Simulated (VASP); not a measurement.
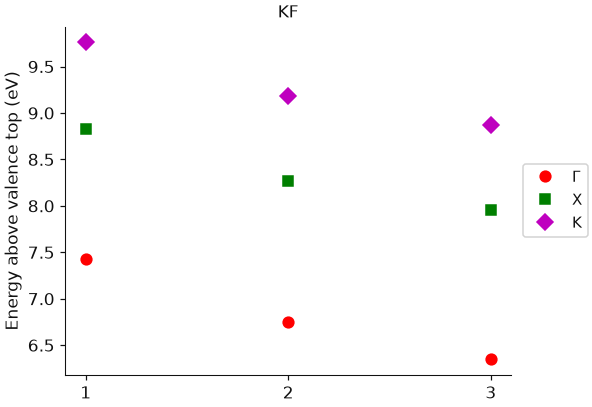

Lowest conduction level at each named k point, counted from the valence-band top at Γ, by several methods on one cell of rocksalt KF, space group Fm-3m, 2 atoms in the primitive cell; cubic a = 5.161 Å. All runs are without spin-orbit coupling and carry no moments. The cell is at 6 GPa in PBE.

Q: Which column is which method? They are LDA, r2SCAN and PBE.

A: 1 is r2SCAN; 2 is PBE; 3 is LDA.

```csv
method,program,Γ (eV),X (eV),K (eV)
LDA,VASP,6.35,7.95,8.87
PBE,VASP,6.75,8.27,9.18
r2SCAN,VASP,7.43,8.83,9.76
```

Q: Does r2SCAN shift these levels rigidly from PBE?

A: The shifts are +0.68 eV at Γ, +0.56 eV at X and +0.58 eV at K, and at points that aren't plotted +0.62 eV (L) and +0.60 eV (W): over the named points that both runs hold, a spread of 0.12 eV on a mean of 0.61 eV, so one shift describes them only roughly.

Settings. LDA: VASP PAW LDA potentials, release 64 (K_sv, F), 8×8×8 k mesh, 520 eV cutoff, Gaussian smearing of 0.02 eV (VASP 6.6.1). PBE: VASP PAW PBE potentials, release 64 (K_sv, F), 8×8×8 k mesh, 520 eV cutoff, Fermi-Dirac smearing of 0.02 eV (VASP). r2SCAN: VASP PAW PBE potentials, release 64 (K_sv, F), 8×8×8 k mesh, 520 eV cutoff, Gaussian smearing of 0.01 eV (VASP).

LDA, GGA and most meta-GGA functionals understate gaps. LDA: the cell was derived from a database entry in an earlier step, so it needn't be the measured one. r2SCAN: the PAW data sets were made with another functional.

Wall-clock times with 2 atoms in the input: PBE single point, 8.2 s on one MPI rank of Intel Xeon 6975P-C (Granite Rapids); LDA single point, 14 s on one MPI rank of AMD EPYC 7R13 (Zen 3); r2SCAN single point, 31 s on one MPI rank of Intel Xeon 6975P-C (Granite Rapids). Launch command: `mpirun -np 1 vasp_std > vasp.out`. The times give a sense of scale, and aren't a controlled comparison. The hosts were shared with other jobs, which can slow a run.
